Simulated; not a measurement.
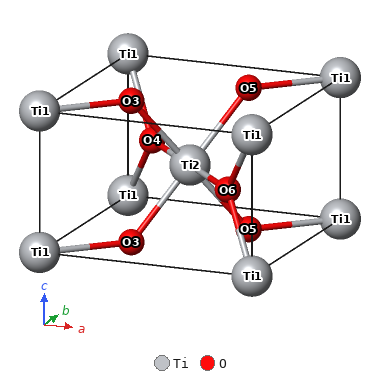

The system is TiO2 (P4_2/mnm, No. 136; 6 atoms in the cell); the picture shows the reference structure. The energy is mapped over the lattice constants a and c of the conventional cell. Coordinates scanned: (1) lattice constant a (and b); (2) lattice constant c. Nothing is relaxed (fractional coordinates fixed). The scan uses a 7 × 7 grid. All energies are given in meV/atom relative to the lowest grid point. Theory: DFT PBE, scalar-relativistic, plane waves, PAW. Settings: cutoff 520 eV, k-mesh 6×6×10 in the order of the run's cell vectors, gaussian smearing 0.05 eV, no spin polarisation.

Its coordinates:

```yaml
crystal:
  lattice:
    - [4.64340, 0.00000, 0.00000]
    - [0.00000, 4.64340, 0.00000]
    - [0.00000, 0.00000, 2.96386]
  atoms:
    - { symbol: Ti, position: [0.00000, 0.00000, 0.00000] }
    - { symbol: Ti, position: [0.50000, 0.50000, 0.50000] }
    - { symbol: O, position: [0.30510, 0.30510, 0.00000] }
    - { symbol: O, position: [0.19490, 0.80510, 0.50000] }
    - { symbol: O, position: [0.69490, 0.69490, 0.00000] }
    - { symbol: O, position: [0.80510, 0.19490, 0.50000] }
```

The input of one point:

```yaml
crystal:
  lattice:
    - [4.6433998178, 0.0, 0.0]
    - [0.0, 4.6433998178, 0.0]
    - [0.0, 0.0, 2.9638636879]
  atoms:
    - { symbol: Ti, position: [0.0, 0.0, 0.0] }
    - { symbol: Ti, position: [0.5, 0.5, 0.5] }
    - { symbol: O, position: [0.3050970583, 0.3050970583, 0.0] }
    - { symbol: O, position: [0.1949029417, 0.8050970583, 0.5] }
    - { symbol: O, position: [0.6949029417, 0.6949029417, 0.0] }
    - { symbol: O, position: [0.8050970583, 0.1949029417, 0.5] }
basis:
  ecutwfc: 520.0
kpoints:
  mp_grid: { grid: [6, 6, 10] }
hamiltonian:
  xc: pbe
  pseudopotentials: { kind: paw, paw: { folder: soft_1 } }
scf:
  occupations: { method: gaussian, width: 0.05 }
output:
  forces: true
  stress: true
  eigenvalues: true
```

Range: lattice constant a (and b) from 4.318 to 4.968 Å; lattice constant c from 2.727 to 3.201 Å.

### What landscape does the calculation give?

The lowest grid point is at lattice constant a (and b) = 4.643 Å, lattice constant c = 2.964 Å. No other kind of well shows on this grid. The highest grid point, lattice constant a (and b) = 4.318 Å, lattice constant c = 2.727 Å, lies 480 meV/atom above the lowest. Round the minimum the valley is somewhat tilted: raising lattice constant a (and b) shifts the best value of lattice constant c downwards (coupling k₁₂/√(k₁₁k₂₂) about 0.5). The gap on the k-mesh is 1.9 eV at the lowest point and runs from 1.3 to 2.5 eV over the map.

| lattice constant c ↓, lattice constant a (and b) → | 4.318 | 4.427 | 4.535 | 4.643 | 4.752 | 4.860 | 4.968 |
| --- | --- | --- | --- | --- | --- | --- | --- |
| 3.201 | 131 | 77 | 64 | 85 | 133 | 204 | 294 |
| 3.122 | 127 | 58 | 31 | 40 | 79 | 141 | 224 |
| 3.043 | 141 | 55 | 14 | 11 | 38 | 92 | 167 |
| 2.964 | 179 | 75 | 18 | 0 | 16 | 59 | 126 |
| 2.885 | 244 | 120 | 45 | 12 | 15 | 47 | 104 |
| 2.806 | 342 | 196 | 102 | 53 | 41 | 61 | 108 |
| 2.727 | 480 | 310 | 195 | 127 | 99 | 105 | 141 |

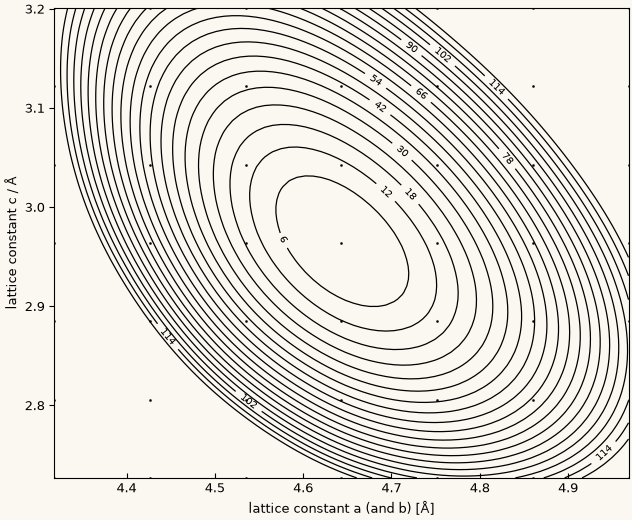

In the figure: contour lines labelled in meV/atom (none above 120), dots at the grid points. Between grid points the surface is interpolated.

Each point was launched as `dft run input.yaml --threads 2 --pin off --max-ram 4096MiB --backend cpu --events-out ev --progress --plain --runs-dir out`. The whole map (49 points run) took 7.1 min on 2 threads of Arm Neoverse N1, with other jobs on the host.
